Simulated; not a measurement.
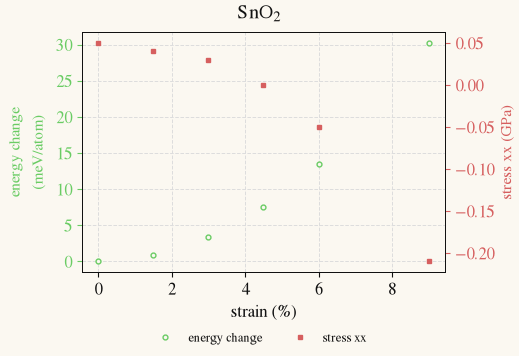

The picture above shows the energy change and stress xx against strain for SnO₂, space group P4_2/mnm (No. 136).

Cell as given: a = 4.759 Å, b = 4.759 Å, c = 3.201 Å, α = 90.00°, β = 90.00°, γ = 90.00°; 6 atoms.

How it was computed, with an electronic-structure code: energy, stress and cell of a relaxed crystal along a series of strains, atoms and what the cell freedom names relaxed within the symmetry; stress is positive in compression; plane waves with PAW datasets, Γ-centred k mesh; energies extrapolated to zero smearing. Level: r2SCAN, no spin polarisation.

- wave cutoff: 500 eV
- k mesh: 6×6×8
- occupations: Gaussian
- smearing width: 0.02 eV
- strain kind: shear ca
- cell freedom: cell held, c moved along a by strain times its height

Q: Read off the course of the energy change.

A: It rises from 0.00 meV/atom at strain 0.0 % to 30.22 meV/atom at 9.0 %.

Q: How does the stress xx vary with strain?

A: It falls from 0.05 GPa at strain 0.0 % to −0.21 GPa at 9.0 %, and changes sign near 4.5 %.

Wall-clock times with 6 atoms in the input: r2SCAN single point, 17 s on one thread of Arm Neoverse V1; r2SCAN relaxation (5 runs), 3.1 to 3.4 min each on one thread of AMD EPYC (Zen 3). Each time covers all that its run computed. The hosts were shared, so the times are rough. The program was a development build.
